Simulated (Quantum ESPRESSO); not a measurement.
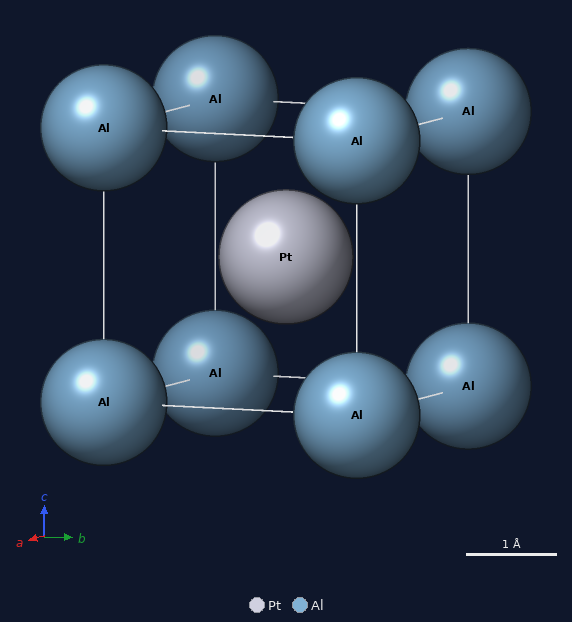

**Figure 1.** The input geometry (spheres-only view of the cell of the calculation, seen slightly off an axis). An atom can appear more than once, as a periodic image.

# Electronic-structure run, with input and output: AlPt (part 1 of 2)

AlPt (Pm-3m, 2 atoms in the cell), computed with Kohn-Sham DFT of a periodic cell, PBEsol, PseudoDojo 0.4.1 SR PBEsol standard, no spin polarisation (Quantum ESPRESSO 7.5).

The structure derives from a Materials Project entry.

### Input file
```
&CONTROL
  calculation = 'scf'
  prefix = 'pwscf'
  outdir = './tmp'
  pseudo_dir = './pseudo'
  tprnfor = .true.
  tstress = .true.
  disk_io = 'low'
/
&SYSTEM
  ibrav = 0
  nat = 2
  ntyp = 2
  ecutwfc = 84
  nbnd = 17
  occupations = 'smearing'
  smearing = 'fd'
  degauss = 0.00367493
/
&ELECTRONS
  conv_thr = 4d-10
  electron_maxstep = 120
  mixing_beta = 0.5
/
ATOMIC_SPECIES
Pt   195.0840 Pt.upf
Al    26.9815 Al.upf
CELL_PARAMETERS bohr
   5.8421752417    0.0000000000    0.0000000000
   0.0000000000    5.8421752417    0.0000000000
   0.0000000000    0.0000000000    5.8421752417
ATOMIC_POSITIONS bohr
Pt     2.9210876208    2.9210876208    2.9210876208
Al     0.0000000000    0.0000000000    0.0000000000
K_POINTS automatic
9 9 9 0 0 0
```

### File bands.in
```
&CONTROL
  calculation = 'bands'
  prefix = 'pwscf'
  outdir = './tmp'
  pseudo_dir = './pseudo'
  disk_io = 'low'
  verbosity = 'high'
/
&SYSTEM
  ibrav = 0
  nat = 2
  ntyp = 2
  ecutwfc = 84
  nbnd = 17
  occupations = 'smearing'
  smearing = 'fd'
  degauss = 0.00367493
/
&ELECTRONS
  conv_thr = 1d-08
  electron_maxstep = 120
  mixing_beta = 0.5
  diago_full_acc = .true.
  startingwfc = 'random'
/
ATOMIC_SPECIES
Pt   195.0840 Pt.upf
Al    26.9815 Al.upf
CELL_PARAMETERS bohr
   5.8421752417    0.0000000000    0.0000000000
   0.0000000000    5.8421752417    0.0000000000
   0.0000000000    0.0000000000    5.8421752417
ATOMIC_POSITIONS bohr
Pt     2.9210876208    2.9210876208    2.9210876208
Al     0.0000000000    0.0000000000    0.0000000000
K_POINTS crystal
60
 0.0000000000  0.0000000000  0.0000000000 1
 0.0000000000  0.0714285714  0.0000000000 1
 0.0000000000  0.1428571429  0.0000000000 1
 0.0000000000  0.2142857143  0.0000000000 1
 0.0000000000  0.2857142857  0.0000000000 1
 0.0000000000  0.3571428571  0.0000000000 1
 0.0000000000  0.4285714286  0.0000000000 1
 0.0000000000  0.5000000000  0.0000000000 1
 0.0714285714  0.5000000000  0.0000000000 1
 0.1428571429  0.5000000000  0.0000000000 1
 0.2142857143  0.5000000000  0.0000000000 1
 0.2857142857  0.5000000000  0.0000000000 1
 0.3571428571  0.5000000000  0.0000000000 1
 0.4285714286  0.5000000000  0.0000000000 1
 0.5000000000  0.5000000000  0.0000000000 1
 0.4545454545  0.4545454545  0.0000000000 1
 0.4090909091  0.4090909091  0.0000000000 1
 0.3636363636  0.3636363636  0.0000000000 1
 0.3181818182  0.3181818182  0.0000000000 1
 0.2727272727  0.2727272727  0.0000000000 1
 0.2272727273  0.2272727273  0.0000000000 1
 0.1818181818  0.1818181818  0.0000000000 1
 0.1363636364  0.1363636364  0.0000000000 1
 0.0909090909  0.0909090909  0.0000000000 1
 0.0454545455  0.0454545455  0.0000000000 1
 0.0000000000  0.0000000000  0.0000000000 1
 0.0357142857  0.0357142857  0.0357142857 1
 0.0714285714  0.0714285714  0.0714285714 1
 0.1071428571  0.1071428571  0.1071428571 1
 0.1428571429  0.1428571429  0.1428571429 1
 0.1785714286  0.1785714286  0.1785714286 1
 0.2142857143  0.2142857143  0.2142857143 1
 0.2500000000  0.2500000000  0.2500000000 1
 0.2857142857  0.2857142857  0.2857142857 1
 0.3214285714  0.3214285714  0.3214285714 1
 0.3571428571  0.3571428571  0.3571428571 1
 0.3928571429  0.3928571429  0.3928571429 1
 0.4285714286  0.4285714286  0.4285714286 1
 0.4642857143  0.4642857143  0.4642857143 1
 0.5000000000  0.5000000000  0.5000000000 1
 0.4545454545  0.5000000000  0.4545454545 1
 0.4090909091  0.5000000000  0.4090909091 1
 0.3636363636  0.5000000000  0.3636363636 1
 0.3181818182  0.5000000000  0.3181818182 1
 0.2727272727  0.5000000000  0.2727272727 1
 0.2272727273  0.5000000000  0.2272727273 1
 0.1818181818  0.5000000000  0.1818181818 1
 0.1363636364  0.5000000000  0.1363636364 1
 0.0909090909  0.5000000000  0.0909090909 1
 0.0454545455  0.5000000000  0.0454545455 1
 0.0000000000  0.5000000000  0.0000000000 1
 0.5000000000  0.5000000000  0.0000000000 1
 0.5000000000  0.5000000000  0.0625000000 1
 0.5000000000  0.5000000000  0.1250000000 1
 0.5000000000  0.5000000000  0.1875000000 1
 0.5000000000  0.5000000000  0.2500000000 1
 0.5000000000  0.5000000000  0.3125000000 1
 0.5000000000  0.5000000000  0.3750000000 1
 0.5000000000  0.5000000000  0.4375000000 1
 0.5000000000  0.5000000000  0.5000000000 1
```

Machine: 2 threads of AMD EPYC (Zen 5), 64 GiB of memory available, shared host.

Run as:
```bash
OMP_NUM_THREADS=1 mpirun -n 2 pw.x -nk 2 -in pw.in > pw.out
OMP_NUM_THREADS=1 mpirun -n 2 pw.x -nk 2 -in bands.in > bands.out
```

### The program's output
```
This program is part of the open-source Quantum ESPRESSO suite
     for quantum simulation of materials; please cite
         "P. Giannozzi et al., J. Phys.:Condens. Matter 21 395502 (2009);
         "P. Giannozzi et al., J. Phys.:Condens. Matter 29 465901 (2017);
         "P. Giannozzi et al., J. Chem. Phys. 152 154105 (2020);
          URL
     in publications or presentations arising from this work. More details at

     Message from routine setup:
     using ibrav=0 with symmetry is DISCOURAGED, use correct ibrav instead

     K-points division:     npool     =       2
     Subspace diagonalization in iterative solution of the eigenvalue problem:
     a serial algorithm will be used

     G-vector sticks info
     --------------------
     sticks:   dense  smooth     PW     G-vecs:    dense   smooth      PW
     Sum         917     917    277                20719    20719    3407

     Using Slab Decomposition

     bravais-lattice index     =            0
     lattice parameter (alat)  =       5.8422  a.u.
     unit-cell volume          =     199.3994 (a.u.)^3
     number of atoms/cell      =            2
     number of atomic types    =            2
     number of electrons       =        21.00
     number of Kohn-Sham states=           17
     kinetic-energy cutoff     =      84.0000  Ry
     charge density cutoff     =     336.0000  Ry
     scf convergence threshold =      4.0E-10
     mixing beta               =       0.5000
     number of iterations used =            8  plain     mixing
     Exchange-correlation= PBESOL
                           (   1   4  10   8   0   0   0)

     celldm(1)=   5.842175  celldm(2)=   0.000000  celldm(3)=   0.000000
     celldm(4)=   0.000000  celldm(5)=   0.000000  celldm(6)=   0.000000

     crystal axes: (cart. coord. in units of alat)
               a(1) = (   1.000000   0.000000   0.000000 )
               a(2) = (   0.000000   1.000000   0.000000 )
               a(3) = (   0.000000   0.000000   1.000000 )

     reciprocal axes: (cart. coord. in units 2 pi/alat)
               b(1) = (  1.000000  0.000000  0.000000 )
               b(2) = (  0.000000  1.000000  0.000000 )
               b(3) = (  0.000000  0.000000  1.000000 )

     PseudoPot. # 1 for Pt read from file:
     Pt.upf
     Pseudo is Norm-conserving + core correction, Zval = 18.0
     Generated using ONCVPSP code by D. R. Hamann
     Using radial grid of 1358 points,  8 beta functions with:
                l(1) =   0
                l(2) =   0
                l(3) =   1
                l(4) =   1
                l(5) =   2
                l(6) =   2
                l(7) =   3
                l(8) =   3

     PseudoPot. # 2 for Al read from file:
     Al.upf
     Pseudo is Norm-conserving + core correction, Zval =  3.0
     Generated using ONCVPSP code by D. R. Hamann
     Using radial grid of 1876 points,  6 beta functions with:
                l(1) =   0
                l(2) =   0
                l(3) =   1
                l(4) =   1
                l(5) =   2
                l(6) =   2

     atomic species   valence    mass     pseudopotential
     Pt               18.00   195.08400     Pt( 1.00)
     Al                3.00    26.98150     Al( 1.00)

     48 Sym. Ops., with inversion, found

   Cartesian axes

     site n.     atom                  positions (alat units)
         1        Pt     tau(   1) = (   0.5000000   0.5000000   0.5000000  )
         2        Al     tau(   2) = (   0.0000000   0.0000000   0.0000000  )

     number of k points=    35  Fermi-Dirac smearing, width (Ry)=  0.0037
                       cart. coord. in units 2pi/alat
        k(    1) = (   0.0000000   0.0000000   0.0000000), wk =   0.0027435
        k(    2) = (   0.0000000   0.0000000   0.1111111), wk =   0.0164609
        k(    3) = (   0.0000000   0.0000000   0.2222222), wk =   0.0164609
        k(    4) = (   0.0000000   0.0000000   0.3333333), wk =   0.0164609
        k(    5) = (   0.0000000   0.0000000   0.4444444), wk =   0.0164609
        k(    6) = (   0.0000000   0.1111111   0.1111111), wk =   0.0329218
        k(    7) = (   0.0000000   0.1111111   0.2222222), wk =   0.0658436
        k(    8) = (   0.0000000   0.1111111   0.3333333), wk =   0.0658436
        k(    9) = (   0.0000000   0.1111111   0.4444444), wk =   0.0658436
        k(   10) = (   0.0000000   0.2222222   0.2222222), wk =   0.0329218
        k(   11) = (   0.0000000   0.2222222   0.3333333), wk =   0.0658436
        k(   12) = (   0.0000000   0.2222222   0.4444444), wk =   0.0658436
        k(   13) = (   0.0000000   0.3333333   0.3333333), wk =   0.0329218
        k(   14) = (   0.0000000   0.3333333   0.4444444), wk =   0.0658436
        k(   15) = (   0.0000000   0.4444444   0.4444444), wk =   0.0329218
        k(   16) = (   0.1111111   0.1111111   0.1111111), wk =   0.0219479
        k(   17) = (   0.1111111   0.1111111   0.2222222), wk =   0.0658436
        k(   18) = (   0.1111111   0.1111111   0.3333333), wk =   0.0658436
        k(   19) = (   0.1111111   0.1111111   0.4444444), wk =   0.0658436
        k(   20) = (   0.1111111   0.2222222   0.2222222), wk =   0.0658436
        k(   21) = (   0.1111111   0.2222222   0.3333333), wk =   0.1316872
        k(   22) = (   0.1111111   0.2222222   0.4444444), wk =   0.1316872
        k(   23) = (   0.1111111   0.3333333   0.3333333), wk =   0.0658436
        k(   24) = (   0.1111111   0.3333333   0.4444444), wk =   0.1316872
        k(   25) = (   0.1111111   0.4444444   0.4444444), wk =   0.0658436
        k(   26) = (   0.2222222   0.2222222   0.2222222), wk =   0.0219479
        k(   27) = (   0.2222222   0.2222222   0.3333333), wk =   0.0658436
        k(   28) = (   0.2222222   0.2222222   0.4444444), wk =   0.0658436
        k(   29) = (   0.2222222   0.3333333   0.3333333), wk =   0.0658436
        k(   30) = (   0.2222222   0.3333333   0.4444444), wk =   0.1316872
        k(   31) = (   0.2222222   0.4444444   0.4444444), wk =   0.0658436
        k(   32) = (   0.3333333   0.3333333   0.3333333), wk =   0.0219479
        k(   33) = (   0.3333333   0.3333333   0.4444444), wk =   0.0658436
        k(   34) = (   0.3333333   0.4444444   0.4444444), wk =   0.0658436
        k(   35) = (   0.4444444   0.4444444   0.4444444), wk =   0.0219479

     Dense  grid:    20719 G-vectors     FFT dimensions: (  36,  36,  36)

     Initial potential from superposition of free atoms

     starting charge      20.9975, renormalised to      21.0000
     Starting wfcs are   14 randomized atomic wfcs +    3 random wfcs

     Self-consistent Calculation

     iteration #  1     ecut=    84.00 Ry     beta= 0.50
     Davidson diagonalization with overlap
     ethr =  1.00E-02,  avg # of iterations =  4.5

     Threshold (ethr) on eigenvalues was too large:
     Diagonalizing with lowered threshold

     Davidson diagonalization with overlap
     ethr =  7.02E-04,  avg # of iterations =  1.3

     total energy              =    -265.83759067 Ry
     estimated scf accuracy    <       0.15019375 Ry

     iteration #  2     ecut=    84.00 Ry     beta= 0.50
     Davidson diagonalization with overlap
     ethr =  7.15E-04,  avg # of iterations =  2.0

     total energy              =    -265.87669664 Ry
     estimated scf accuracy    <       0.07129528 Ry

     iteration #  3     ecut=    84.00 Ry     beta= 0.50
     Davidson diagonalization with overlap
     ethr =  3.40E-04,  avg # of iterations =  1.8

     total energy              =    -265.88928195 Ry
     estimated scf accuracy    <       0.00179117 Ry

     iteration #  4     ecut=    84.00 Ry     beta= 0.50
     Davidson diagonalization with overlap
     ethr =  8.53E-06,  avg # of iterations =  4.8

     total energy              =    -265.88942832 Ry
     estimated scf accuracy    <       0.00008935 Ry

     iteration #  5     ecut=    84.00 Ry     beta= 0.50
     Davidson diagonalization with overlap
     ethr =  4.25E-07,  avg # of iterations =  2.3

     total energy              =    -265.88944942 Ry
     estimated scf accuracy    <       0.00000253 Ry

     iteration #  6     ecut=    84.00 Ry     beta= 0.50
     Davidson diagonalization with overlap
     ethr =  1.21E-08,  avg # of iterations =  2.0

     total energy              =    -265.88945001 Ry
     estimated scf accuracy    <       0.00000015 Ry

     iteration #  7     ecut=    84.00 Ry     beta= 0.50
     Davidson diagonalization with overlap
     ethr =  6.99E-10,  avg # of iterations =  2.1
```

The PBEsol band structure behind this (2 atoms in its input) took 12 s of wall time on 2 MPI ranks of AMD EPYC 9R45 (Zen 5). The machine was shared, so the time is rough.
